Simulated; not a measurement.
# Run report: KSi$_{32}$ (charge +1), nudged elastic band (part 3 of 3)

KSi$_{32}$ (defect cell, 33 atoms in the cell, total charge +1); DFT PBEsol, scalar-relativistic, plane waves, PAW, no spin polarisation; cutoff 420 eV, 2×2×2 k-mesh, Gaussian smearing of 0.02 eV. The structure derives from a Materials Project entry. It belongs to a series of runs on one base structure; here: climbing-image band for the jump of K by 2.35 A.

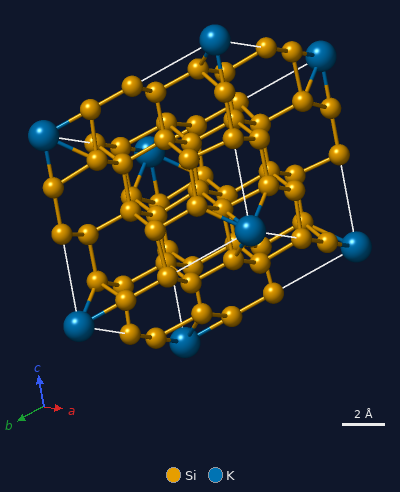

Fig. 1: The input geometry (ball-and-stick view of the cell of the calculation, seen at an oblique angle).

## The last band as extended XYZ (Å, eV, eV/Å)
```
33
Lattice="-5.4338 -5.4338 5.4338 5.4338 -5.4338 -5.4338 5.4338 5.4338 5.4338" Properties=species:S:1:pos:R:3:forces:R:3 image=0 energy=-21406.80800
Si    6.7556   -1.3535    1.3535    0.0000  -0.0001   0.0000
Si    3.9495   -3.9495   -3.9496    0.0006  -0.0002   0.0002
Si    4.0802   -1.3217    4.0802    0.0007  -0.0002   0.0003
Si    1.3535   -4.1120   -1.3535    0.0001   0.0008  -0.0001
Si    4.1121   -1.3535   -1.3535    0.0001   0.0002   0.0001
Si    1.3535   -6.7556    1.3535    0.0002  -0.0009  -0.0001
Si    4.0803   -4.0802    1.3216    0.0005  -0.0003   0.0002
Si    3.9495    3.9496    3.9495    0.0007   0.0004   0.0008
Si    1.3534   -1.3534    6.7556    0.0002  -0.0001   0.0011
Si   -1.3536   -4.1123    1.3536    0.0002   0.0001  -0.0002
Si    1.4845   -1.4845    1.4845   -0.0020   0.0016  -0.0011
Si    4.1123    1.3535    1.3536    0.0003   0.0000  -0.0001
Si    1.3219   -4.0803    4.0803   -0.0002  -0.0002   0.0000
Si   -3.9494   -3.9494    3.9494   -0.0013  -0.0008   0.0012
Si   -1.3536   -1.3536    4.1122    0.0004   0.0002  -0.0001
Si    1.3536    1.3536    4.1120    0.0001   0.0000  -0.0007
Si    5.4339   -2.7169   -0.0001   -0.0003   0.0002   0.0005
Si    8.0581    0.0000    0.0000   -0.0029   0.0001  -0.0002
Si    2.8076   -2.8075    2.8074    0.0003  -0.0004   0.0009
Si    5.4340    0.0000    2.7170   -0.0006  -0.0004  -0.0005
Si    2.6264   -2.6264   -2.6265   -0.0010   0.0002   0.0004
Si    0.0000   -8.0579   -0.0001    0.0003   0.0023   0.0006
Si    2.7168   -5.4338    0.0000    0.0006  -0.0001   0.0000
Si    2.6265    2.6264    2.6263   -0.0010   0.0001   0.0003
Si    0.0001   -2.7169    5.4339   -0.0007  -0.0003  -0.0006
Si    2.7168    0.0000    5.4338    0.0006   0.0003  -0.0001
Si   -0.0002   -2.8098    0.0002    0.0015  -0.0017  -0.0009
Si    2.8098    0.0001    0.0000    0.0022  -0.0010  -0.0001
Si    0.0001   -5.4339    2.7171   -0.0004   0.0006  -0.0001
Si   -0.0001    0.0002    8.0580    0.0009  -0.0012  -0.0025
Si   -2.6263   -2.6264    2.6263   -0.0002   0.0004   0.0001
Si   -0.0001   -0.0001    2.8099    0.0009   0.0003   0.0015
K     0.0003   -0.0001    0.0001   -0.0006   0.0003  -0.0007
33
Lattice="-5.4338 -5.4338 5.4338 5.4338 -5.4338 -5.4338 5.4338 5.4338 5.4338" Properties=species:S:1:pos:R:3:forces:R:3 image=1 energy=-21406.48871
Si    6.7642   -1.3391    1.3252   -0.0071  -0.0040   0.0330
Si    3.8995   -3.9311   -3.9311    0.1546   0.0381   0.0381
Si    4.0269   -1.2745    4.0269    0.1131  -0.0883   0.1131
Si    1.3252   -4.1035   -1.3391    0.0330  -0.0072  -0.0040
Si    4.1594   -1.4069   -1.4069   -0.0883   0.1131   0.1131
Si    1.3536   -6.7760    1.3536    0.0402   0.0496   0.0402
Si    4.0947   -4.1087    1.3303   -0.0040   0.0331  -0.0071
Si    4.0341    4.0341    4.0341   -0.0984  -0.0984  -0.0984
Si    1.3252   -1.3391    6.7642    0.0330  -0.0040  -0.0072
Si   -1.3391   -4.1035    1.3251   -0.0040  -0.0071   0.0330
Si    1.5028   -1.5344    1.5027    0.0381   0.1546   0.0381
Si    4.0917    1.3536    1.3536    0.0496   0.0402   0.0402
Si    1.3303   -4.1087    4.0947   -0.0072   0.0330  -0.0040
Si   -3.9311   -3.9311    3.8995    0.0381   0.0381   0.1546
Si   -1.4069   -1.4069    4.1594    0.1131   0.1131  -0.0883
Si    1.3537    1.3536    4.0917    0.0401   0.0401   0.0496
Si    5.4473   -2.7418    0.0022   -0.0145   0.0436   0.0034
Si    8.1109    0.0189    0.0189   -0.0590   0.0217   0.0217
Si    2.8132   -2.8544    2.8132    0.0213   0.0522   0.0214
Si    5.4361    0.0134    2.6921    0.0034  -0.0146   0.0436
Si    2.5794   -2.6207   -2.6207    0.0522   0.0214   0.0214
Si   -0.0491   -7.9845   -0.0492    0.1449  -0.1331   0.1449
Si    2.6921   -5.4316    0.0134    0.0436   0.0034  -0.0146
Si    2.6831    2.6830    2.6830   -0.0326  -0.0326  -0.0326
Si    0.0022   -2.7418    5.4473    0.0034   0.0436  -0.0146
Si    2.6921    0.0134    5.4360    0.0436  -0.0145   0.0034
Si    0.0189   -2.7567    0.0189    0.0217  -0.0590   0.0217
Si    2.8831   -0.0492   -0.0492   -0.1331   0.1449   0.1449
Si    0.0135   -5.4316    2.6921   -0.0146   0.0034   0.0436
Si    0.0189    0.0189    8.1109    0.0217   0.0217  -0.0590
Si   -2.6206   -2.6207    2.5794    0.0214   0.0214   0.0522
Si   -0.0491   -0.0492    2.8831    0.1449   0.1449  -0.1331
K     0.1772    0.1772    0.1772   -0.7123  -0.7122  -0.7122
33
Lattice="-5.4338 -5.4338 5.4338 5.4338 -5.4338 -5.4338 5.4338 5.4338 5.4338" Properties=species:S:1:pos:R:3:forces:R:3 image=2 energy=-21405.68084
Si    6.7734   -1.3310    1.3213    0.0016   0.0087   0.0111
Si    3.8549   -3.9367   -3.9367    0.0901   0.0872   0.0872
Si    3.9961   -1.2382    3.9961    0.0765  -0.0530   0.0765
Si    1.3214   -4.0942   -1.3310    0.0112   0.0016   0.0087
Si    4.1956   -1.4377   -1.4378   -0.0530   0.0765   0.0765
Si    1.3472   -6.7845    1.3472    0.0449   0.0430   0.0449
Si    4.1028   -4.1125    1.3396    0.0087   0.0112   0.0016
Si    4.0739    4.0738    4.0738   -0.0234  -0.0234  -0.0234
Si    1.3214   -1.3310    6.7734    0.0112   0.0087   0.0016
Si   -1.3310   -4.0943    1.3213    0.0087   0.0016   0.0112
Si    1.4971   -1.5789    1.4971    0.0872   0.0901   0.0872
Si    4.0832    1.3472    1.3472    0.0430   0.0449   0.0449
Si    1.3396   -4.1125    4.1028    0.0016   0.0112   0.0087
Si   -3.9367   -3.9367    3.8549    0.0872   0.0872   0.0901
Si   -1.4377   -1.4377    4.1956    0.0765   0.0765  -0.0529
Si    1.3472    1.3472    4.0832    0.0449   0.0449   0.0429
Si    5.4591   -2.7488    0.0077   -0.0034   0.0269   0.0075
Si    8.1369    0.0190    0.0190   -0.0117   0.0395   0.0395
Si    2.8137   -2.8649    2.8137    0.0441   0.0010   0.0441
Si    5.4416    0.0252    2.6850    0.0075  -0.0034   0.0269
Si    2.5690   -2.6202   -2.6202    0.0010   0.0441   0.0441
Si   -0.0911   -7.9329   -0.0911    0.1415  -0.0476   0.1414
Si    2.6850   -5.4261    0.0252    0.0269   0.0075  -0.0034
Si    2.6993    2.6993    2.6993   -0.0003  -0.0003  -0.0003
Si    0.0077   -2.7488    5.4590    0.0075   0.0269  -0.0034
Si    2.6850    0.0252    5.4415    0.0269  -0.0034   0.0075
Si    0.0191   -2.7308    0.0190    0.0395  -0.0117   0.0395
Si    2.9348   -0.0911   -0.0911   -0.0476   0.1415   0.1414
Si    0.0252   -5.4261    2.6850   -0.0034   0.0075   0.0269
Si    0.0191    0.0190    8.1369    0.0395   0.0395  -0.0117
Si   -2.6201   -2.6202    2.5690    0.0441   0.0441   0.0010
Si   -0.0911   -0.0911    2.9348    0.1415   0.1414  -0.0476
K     0.4179    0.4179    0.4179   -0.9701  -0.9701  -0.9700
33
Lattice="-5.4338 -5.4338 5.4338 5.4338 -5.4338 -5.4338 5.4338 5.4338 5.4338" Properties=species:S:1:pos:R:3:forces:R:3 image=3 energy=-21405.21002
Si    6.7798   -1.3267    1.3253   -0.0008  -0.0006  -0.0007
Si    3.8380   -3.9539   -3.9539    0.0008  -0.0051  -0.0051
Si    3.9822   -1.2166    3.9821   -0.0054   0.0042  -0.0054
Si    1.3253   -4.0879   -1.3267   -0.0007  -0.0008  -0.0006
Si    4.2172   -1.4517   -1.4517    0.0042  -0.0054  -0.0054
Si    1.3423   -6.7869    1.3423   -0.0010   0.0073  -0.0010
Si    4.1072   -4.1086    1.3459   -0.0006  -0.0007  -0.0008
Si    4.0867    4.0867    4.0867   -0.0010  -0.0010  -0.0010
Si    1.3253   -1.3267    6.7798   -0.0007  -0.0006  -0.0008
Si   -1.3266   -4.0879    1.3253   -0.0006  -0.0008  -0.0007
Si    1.4799   -1.5958    1.4799   -0.0050   0.0008  -0.0051
Si    4.0807    1.3423    1.3423    0.0072  -0.0010  -0.0010
Si    1.3459   -4.1085    4.1072   -0.0008  -0.0007  -0.0006
Si   -3.9539   -3.9539    3.8380   -0.0051  -0.0051   0.0008
Si   -1.4517   -1.4517    4.2172   -0.0054  -0.0054   0.0042
Si    1.3423    1.3423    4.0807   -0.0011  -0.0010   0.0072
Si    5.4670   -2.7487    0.0125    0.0007   0.0006   0.0008
Si    8.1454    0.0161    0.0161   -0.0072   0.0010   0.0010
Si    2.8102   -2.8587    2.8101    0.0054  -0.0042   0.0054
Si    5.4464    0.0332    2.6851    0.0008   0.0007   0.0006
Si    2.5751   -2.6237   -2.6237   -0.0042   0.0054   0.0054
Si   -0.1214   -7.9134   -0.1214    0.0051  -0.0008   0.0050
Si    2.6851   -5.4213    0.0332    0.0006   0.0008   0.0007
Si    2.7056    2.7056    2.7056    0.0010   0.0010   0.0010
Si    0.0125   -2.7487    5.4670    0.0008   0.0006   0.0007
Si    2.6851    0.0332    5.4463    0.0006   0.0007   0.0008
Si    0.0161   -2.7223    0.0161    0.0010  -0.0073   0.0010
Si    2.9543   -0.1214   -0.1214   -0.0008   0.0051   0.0051
Si    0.0332   -5.4213    2.6851    0.0007   0.0008   0.0006
Si    0.0162    0.0161    8.1454    0.0010   0.0010  -0.0072
Si   -2.6237   -2.6237    2.5751    0.0054   0.0054  -0.0042
Si   -0.1214   -0.1214    2.9543    0.0051   0.0051  -0.0008
K     0.6792    0.6792    0.6792    0.0000   0.0000   0.0000
33
Lattice="-5.4338 -5.4338 5.4338 5.4338 -5.4338 -5.4338 5.4338 5.4338 5.4338" Properties=species:S:1:pos:R:3:forces:R:3 image=4 energy=-21405.68084
Si    6.7846   -1.3266    1.3332   -0.0075  -0.0269   0.0034
Si    3.8575   -3.9843   -3.9843    0.0476  -0.1414  -0.1415
Si    3.9786   -1.2105    3.9786   -0.0441  -0.0010  -0.0441
Si    1.3333   -4.0831   -1.3266    0.0034  -0.0075  -0.0269
Si    4.2233   -1.4552   -1.4552   -0.0010  -0.0441  -0.0441
Si    1.3394   -6.7784    1.3394   -0.0395   0.0117  -0.0395
Si    4.1073   -4.1006    1.3507   -0.0269   0.0034  -0.0075
Si    4.0930    4.0930    4.0930    0.0003   0.0003   0.0003
Si    1.3333   -1.3266    6.7846    0.0034  -0.0269  -0.0075
Si   -1.3265   -4.0831    1.3332   -0.0269  -0.0075   0.0034
Si    1.4496   -1.5763    1.4496   -0.1414   0.0476  -0.1415
Si    4.0892    1.3394    1.3394    0.0117  -0.0395  -0.0395
Si    1.3508   -4.1006    4.1073   -0.0075   0.0034  -0.0269
Si   -3.9843   -3.9843    3.8575   -0.1415  -0.1415   0.0476
Si   -1.4552   -1.4552    4.2233   -0.0441  -0.0441  -0.0010
Si    1.3394    1.3394    4.0892   -0.0395  -0.0395   0.0117
Si    5.4710   -2.7444    0.0189   -0.0111  -0.0087  -0.0016
Si    8.1429    0.0113    0.0112   -0.0429  -0.0449  -0.0449
Si    2.7962   -2.8372    2.7962   -0.0765   0.0530  -0.0765
Si    5.4527    0.0371    2.6895   -0.0016  -0.0112  -0.0087
Si    2.5967   -2.6376   -2.6376    0.0529  -0.0765  -0.0765
Si   -0.1386   -7.9303   -0.1387   -0.0872  -0.0901  -0.0872
Si    2.6895   -5.4150    0.0371   -0.0087  -0.0016  -0.0112
Si    2.7185    2.7185    2.7184    0.0234   0.0234   0.0234
Si    0.0189   -2.7444    5.4709   -0.0016  -0.0087  -0.0112
Si    2.6895    0.0371    5.4527   -0.0087  -0.0112  -0.0016
Si    0.0113   -2.7247    0.0112   -0.0449  -0.0430  -0.0449
Si    2.9374   -0.1386   -0.1387   -0.0901  -0.0872  -0.0872
Si    0.0371   -5.4150    2.6895   -0.0112  -0.0016  -0.0087
Si    0.0113    0.0113    8.1429   -0.0449  -0.0449  -0.0430
Si   -2.6376   -2.6376    2.5966   -0.0765  -0.0765   0.0530
Si   -0.1386   -0.1386    2.9374   -0.0872  -0.0872  -0.0901
K     0.9406    0.9405    0.9405    0.9700   0.9701   0.9701
33
Lattice="-5.4338 -5.4338 5.4338 5.4338 -5.4338 -5.4338 5.4338 5.4338 5.4338" Properties=species:S:1:pos:R:3:forces:R:3 image=5 energy=-21406.48871
Si    6.7901   -1.3336    1.3450   -0.0034  -0.0436   0.0145
Si    3.9092   -4.0262   -4.0262    0.1331  -0.1449  -0.1449
Si    3.9791   -1.2210    3.9791   -0.0214  -0.0522  -0.0213
Si    1.3450   -4.0776   -1.3336    0.0146  -0.0034  -0.0436
Si    4.2129   -1.4547   -1.4547   -0.0522  -0.0214  -0.0214
Si    1.3396   -6.7525    1.3396   -0.0217   0.0590  -0.0217
Si    4.1002   -4.0888    1.3562   -0.0436   0.0146  -0.0034
Si    4.1093    4.1093    4.1092    0.0326   0.0326   0.0326
Si    1.3450   -1.3336    6.7901    0.0146  -0.0436  -0.0034
Si   -1.3336   -4.0776    1.3450   -0.0436  -0.0034   0.0146
Si    1.4076   -1.5247    1.4076   -0.1449   0.1331  -0.1449
Si    4.1152    1.3396    1.3396    0.0590  -0.0217  -0.0217
Si    1.3562   -4.0888    4.1002   -0.0034   0.0145  -0.0436
Si   -4.0262   -4.0262    3.9092   -0.1449  -0.1449   0.1331
Si   -1.4547   -1.4547    4.2129   -0.0214  -0.0214  -0.0522
Si    1.3396    1.3396    4.1152   -0.0217  -0.0217   0.0590
Si    5.4671   -2.7362    0.0281   -0.0330   0.0040   0.0071
Si    8.1344    0.0048    0.0048   -0.0496  -0.0401  -0.0401
Si    2.7654   -2.8009    2.7654   -0.1131   0.0883  -0.1131
Si    5.4620    0.0333    2.6976    0.0071  -0.0331   0.0040
Si    2.6329   -2.6685   -2.6685    0.0883  -0.1131  -0.1131
Si   -0.1443   -7.9748   -0.1443   -0.0381  -0.1546  -0.0381
Si    2.6976   -5.4057    0.0333    0.0040   0.0072  -0.0330
Si    2.7582    2.7582    2.7582    0.0984   0.0984   0.0984
Si    0.0281   -2.7362    5.4671    0.0072   0.0040  -0.0330
Si    2.6976    0.0333    5.4619    0.0040  -0.0330   0.0072
Si    0.0048   -2.7332    0.0048   -0.0402  -0.0496  -0.0402
Si    2.8928   -0.1443   -0.1443   -0.1546  -0.0381  -0.0381
Si    0.0333   -5.4057    2.6976   -0.0330   0.0071   0.0040
Si    0.0048    0.0048    8.1344   -0.0402  -0.0402  -0.0496
Si   -2.6685   -2.6685    2.6329   -0.1131  -0.1131   0.0883
Si   -0.1443   -0.1443    2.8928   -0.0381  -0.0381  -0.1546
K     1.1813    1.1813    1.1813    0.7122   0.7122   0.7123
33
Lattice="-5.4338 -5.4338 5.4338 5.4338 -5.4338 -5.4338 5.4338 5.4338 5.4338" Properties=species:S:1:pos:R:3:forces:R:3 image=6 energy=-21406.80800
Si    6.7924   -1.3585    1.3584   -0.0005  -0.0002   0.0003
Si    3.9824   -4.0753   -4.0753   -0.0015  -0.0003  -0.0009
Si    3.9849   -1.2679    3.9847   -0.0009   0.0005  -0.0003
Si    1.3585   -4.0754   -1.3583    0.0000   0.0001  -0.0006
Si    4.1660   -1.4490   -1.4491   -0.0001  -0.0004   0.0002
Si    1.3583   -6.6994    1.3586    0.0009   0.0017  -0.0015
Si    4.0753   -4.0754    1.3583    0.0005   0.0004   0.0006
Si    4.1660    4.1659    4.1658   -0.0003  -0.0001   0.0010
Si    1.3584   -1.3585    6.7922    0.0006   0.0003   0.0007
Si   -1.3586   -4.0753    1.3583    0.0001  -0.0006   0.0004
Si    1.3586   -1.4513    1.3585   -0.0006  -0.0023  -0.0003
Si    4.1682    1.3582    1.3586    0.0025   0.0012  -0.0009
Si    1.3585   -4.0754    4.0755    0.0001  -0.0003  -0.0006
Si   -4.0754   -4.0755    3.9824    0.0001   0.0010  -0.0022
Si   -1.4489   -1.4490    4.1658   -0.0003  -0.0002   0.0010
Si    1.3584    1.3585    4.1680    0.0002  -0.0001   0.0029
Si    5.4388   -2.7219    0.0366    0.0000   0.0001   0.0000
Si    8.1141    0.0049    0.0049    0.0007   0.0000  -0.0001
Si    2.7121   -2.7537    2.7121   -0.0003   0.0002  -0.0007
Si    5.4707    0.0049    2.7120   -0.0002   0.0003  -0.0005
Si    2.6801   -2.7217   -2.7217    0.0001  -0.0002  -0.0004
Si   -0.1260   -8.0248   -0.1260    0.0011  -0.0016   0.0020
Si    2.7119   -5.3972    0.0049    0.0001  -0.0008  -0.0001
Si    2.8428    2.8427    2.8428   -0.0008  -0.0004  -0.0007
Si    0.0367   -2.7220    5.4389   -0.0012   0.0001  -0.0002
Si    2.7120    0.0049    5.4704    0.0000   0.0002   0.0002
Si    0.0049   -2.7536    0.0050    0.0001   0.0009  -0.0002
Si    2.8429   -0.1260   -0.1260   -0.0012   0.0008   0.0013
Si    0.0048   -5.3969    2.7120    0.0002  -0.0001  -0.0002
Si    0.0049    0.0049    8.1139    0.0001   0.0000  -0.0003
Si   -2.7219   -2.7218    2.6802   -0.0001  -0.0002  -0.0001
Si   -0.1258   -0.1258    2.8428   -0.0002   0.0002  -0.0006
K     1.3584    1.3585    1.3582    0.0008  -0.0003   0.0006
```

## Summary

- outcome: converged
- barrier, forward: 1.598 eV
- barrier, backward: 1.598 eV
- electrons treated: 136
- wall time: 45 s (CPU time 4.1 min)
- peak memory: 4 GiB

## Notes

The order of the saddle point was not checked.

Hardware: 8 threads of AMD EPYC 9R45 (Zen 5). The host was shared, and the program was a development build.
